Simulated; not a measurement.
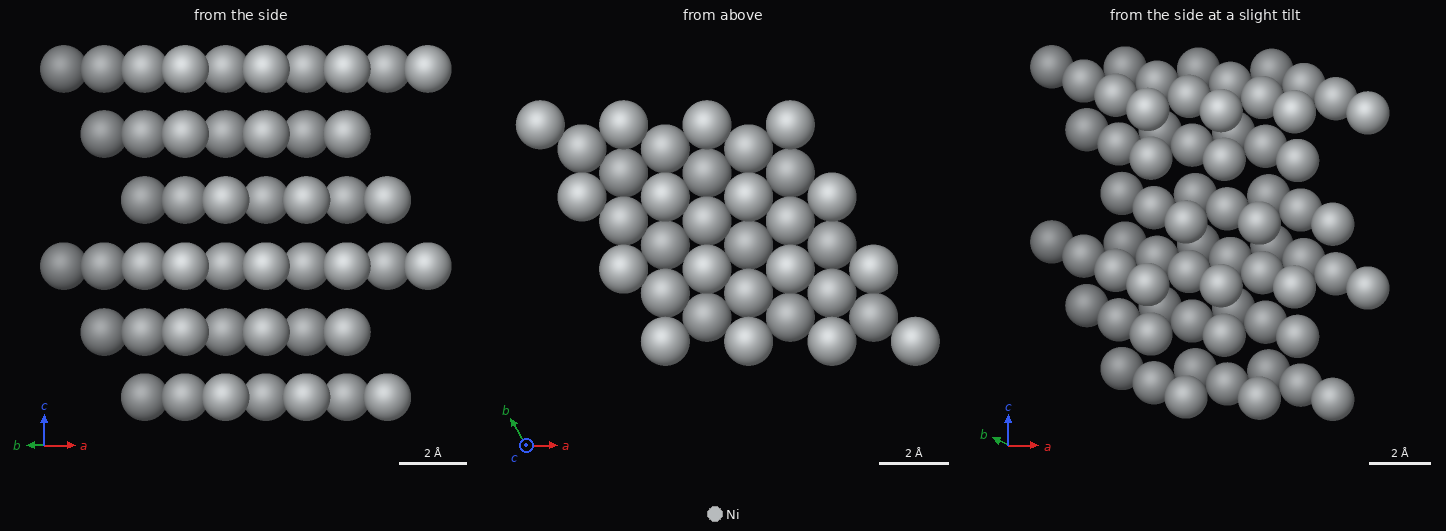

A spheres-only picture of a periodic slab, seen from the side, from above and from the side at a slight tilt. The surface normal points up in side views; the vacuum is left out. 3×3 cells are drawn in the plane, with atoms at the edges repeated.

The cell holds 6 Ni. The slab was cut from bulk Ni (Fm-3m).

### Give the thickness from the bottom atom to the top atom.

About 10 Å from the lowest to the highest atom.

### Go down through the slab and list the planes.

Six planes: Ni / Ni / Ni / Ni / Ni / Ni.

### Along which plane was the crystal cut?

(1 1 1).

Computational set-up: DFT PBEsol, scalar-relativistic, plane waves, PAW, 420 eV cutoff, a 15×15×1 grid in reciprocal space, Gaussian smearing of 0.1 eV, collinear spins.

### Estimate the work function for the two faces.

5.23 eV on both faces.

The model was built from a structure based on an entry of the Crystallography Open Database, from which, or from its relaxed cell, a slab was cut. The atoms were relaxed in a fixed cell with DFT PBEsol, scalar-relativistic, plane waves, PAW.

The PBEsol relaxation behind this (6 atoms in its input) took 2.1 min on 2 threads of Arm Neoverse V2, with a peak memory of 0.63 GiB. The command was `dft run input.yaml --threads 2 --pin off --max-ram 5120MiB --backend cpu --events-out ev --progress --plain --runs-dir out`. The host was shared with other jobs. The program was a development build.
